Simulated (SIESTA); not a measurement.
**Energy of SiO$_{2}$ along an even scaling of the cell**

System: SiO$_{2}$ (I-42d, 6 atoms in the cell).
Method: Kohn-Sham DFT of a periodic cell, LDA, PseudoDojo 0.4 standard, converted to PSML, no spin polarisation (SIESTA 5.4.2).

The 7 runs differ only in the geometry, by an even scaling of the cell at fixed fractional positions. The structure derives from a Materials Project entry.

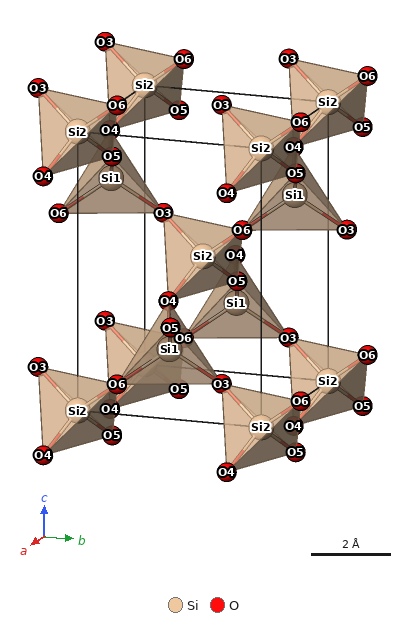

Figure 1. The structure of run 4 (polyhedral view of the cell 2 times as large as that of the calculation, set on its symmetry axes, seen slightly off an axis; polyhedra are completed across the faces of the cell; atoms are numbered from 1 in the order of the input). An atom can appear more than once, as a periodic image.

**Input of run 4**
```
SystemName                      SiO2
SystemLabel                     SiO2
NumberOfSpecies                 2
NumberOfAtoms                   6
%block ChemicalSpeciesLabel
  1  14 Si
  2   8 O
%endblock ChemicalSpeciesLabel

LatticeConstant                 1.0 Ang
%block LatticeVectors
    -2.4772904627     2.4772904627     3.6556712422
     2.4772904627    -2.4772904627     3.6556712422
     2.4772904627     2.4772904627    -3.6556712422
%endblock LatticeVectors
AtomicCoordinatesFormat         Fractional
%block AtomicCoordinatesAndAtomicSpecies
     0.7500000000     0.2500000000     0.5000000000  1  Si
     0.0000000000     0.0000000000     0.0000000000  1  Si
     0.8750000000     0.0282138700     0.6532138700  2  O
     0.7782138700     0.1250000000     0.1532138700  2  O
     0.9717861300     0.6250000000     0.8467861300  2  O
     0.3750000000     0.2217861300     0.3467861300  2  O
%endblock AtomicCoordinatesAndAtomicSpecies

%block kgrid.MonkhorstPack
    6   0   0  0.0
    0   6   0  0.0
    0   0   6  0.0
%endblock kgrid.MonkhorstPack
XC.Functional                   LDA
XC.Authors                      PW92
PAO.BasisSize                   DZP
PAO.EnergyShift                 0.003 Ry
Mesh.Cutoff                     800 Ry
OccupationFunction              FD
ElectronicTemperature           0.05 eV
MaxSCFIterations                120
SCF.MustConverge                false
SCF.Mixer.Method                Pulay
SCF.Mixer.Weight                0.25
SCF.Mixer.History               8
SCF.DM.Tolerance                5.0e-05
SCF.H.Tolerance                 1.0e-03 eV
WriteForces                     true
Charge.Mulliken                 end
```

Command:
```bash
siesta SiO2.fdf > SiO2.out 2>&1
```

Lattice vectors (Å) and fractional positions of run 4:
```
  -2.477290    2.477290    3.655671
   2.477290   -2.477290    3.655671
   2.477290    2.477290   -3.655671
Si  0.750000  0.250000  0.500000
Si  0.000000  0.000000  0.000000
O   0.875000  0.028214  0.653214
O   0.778214  0.125000  0.153214
O   0.971786  0.625000  0.846786
O   0.375000  0.221786  0.346786
```

Run 6 differs from it as follows:
```diff
-    -2.4772904627     2.4772904627     3.6556712422
-     2.4772904627    -2.4772904627     3.6556712422
-     2.4772904627     2.4772904627    -3.6556712422
+    -2.5098901283     2.5098901283     3.7037776963
+     2.5098901283    -2.5098901283     3.7037776963
+     2.5098901283     2.5098901283    -3.7037776963
```

**Results, with one run withheld**

```csv
run,volume per atom (Å³),"free energy per atom, from the lowest run given (meV)",pressure (GPa),gap on the mesh (eV)
1,14.059,28.29,10.78,6.86
2,14.358,11.98,6.77,6.77
3,14.657,2.79,3.16,6.67
4,14.956,0.00,−0.11,6.56
5,15.256,3.00,−3.05,6.43
6,15.555,?,?,?
7,15.854,24.25,−8.14,6.09
```

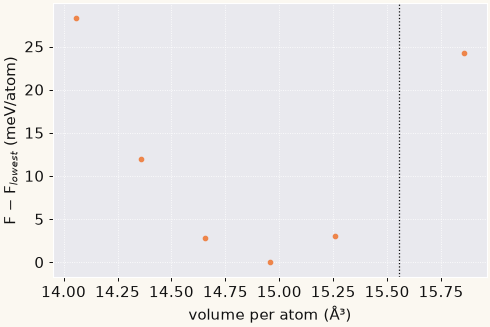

Figure 2. Free energy per atom of the runs given; the dotted line marks run 6.

What should run 6 give?

A cubic polynomial in V^(−2/3) (the Birch–Murnaghan form), fitted to the 6 runs given, misses them by at most 0.01 meV per atom. With x = V^(−2/3) − 0.16561 Å⁻², it reads F = 0.37075 + 959.41 x + 6.0115e+05 x² + 77690 x³ (meV per atom). At run 6 it gives 11.26 meV per atom, and the run itself gives 11.26. The slope of the fit gives a pressure −dF/dV of −5.73 GPa there, and the run prints −5.73 GPa. The fit has its minimum at 14.946 Å³ per atom, where V d²F/dV² gives 156 GPa. Cell shape and fractional positions are held, so this is the stiffness under even scaling; the relaxed bulk modulus wasn't computed. The gap on the mesh goes, without turning, from 6.86 eV in run 1 to 6.09 eV in run 7; run 6 has 6.26 eV. These are gaps of this functional on this mesh, which can miss the band edges; they aren't the measured gap.

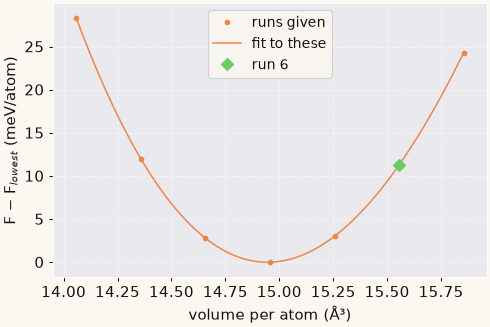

Figure 3. The fit and the withheld run.

**Some lines of the output (run 6)**
```
[...]
outcell: Cell volume (Ang**3)        :     93.3285
stepf: Fermi-Dirac step function
siesta: Etot    =     -2027.857027
siesta: FreeEng =     -2027.857027
        iscf     Eharris(eV)        E_KS(eV)     FreeEng(eV)     dDmax    Ef(eV) dHmax(eV)
siesta: E_KS(eV) =            -2034.7260
siesta: E_KS - E_eggbox =     -2034.7260
siesta: Etot    =     -2034.725958
siesta: FreeEng =     -2034.725958
siesta:         Fermi =      -5.934317
siesta: Cell volume =         93.328508 Ang**3
    Orbital volume contribution        =           3.387702 eV
```

Notes: Points of doubt noted for this run: mulliken charges of long orbitals. With a small basis of atomic orbitals these values can differ much from converged plane-wave results.

Time and hardware: 7 timed runs behind this (LDA single point; inputs of 6 atoms) took 56 to 66 s of wall time each (median 64 s), on one thread of Arm Neoverse V1. Launch command of the longest: `siesta < SiO2.fdf > SiO2.out 2>&1`. The hosts were shared with other jobs, which can slow a run.
